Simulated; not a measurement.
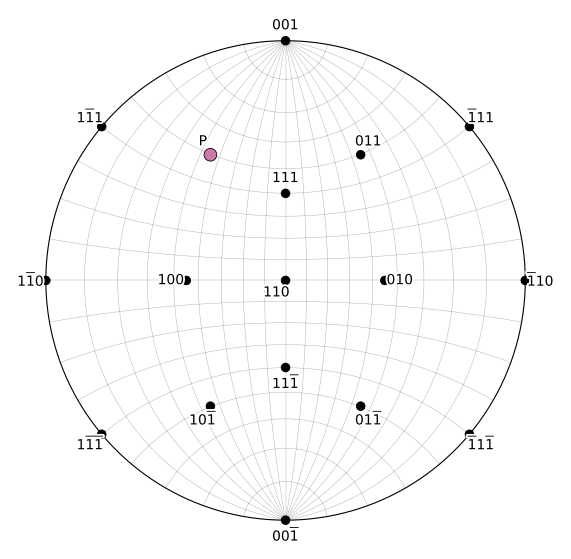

Stereographic projection of plane normals (upper hemisphere) centred on (1 1 0). Crystal: VSb2, coordinates from a relaxation with the program, DFT, PBE, plane waves, PAW. The drawing is computed from the coordinates (standard cell, symmetry found to 0.002 Å).

a = 6.609 Å, b = 6.609 Å, c = 5.587 Å, α = 90.00°, β = 90.00°, γ = 90.00°.

Q: Index the pole marked P.

A: P is (1 0 1), 62.8° from the centre.

Q: What is the angle between the normals of (0 1 −1) and (1 −1 −1), and what are their d_hkl = 1/|g|?

A: 82.0°; d = 4.267 Å and 3.585 Å.

Timing: the PBE relaxation behind this (6 atoms in its input) took 21 s (wall time) on 2 threads of AMD EPYC 7R13 (Zen 3), with a peak memory of 0.67 GiB. The host was shared, and the program was a development build.
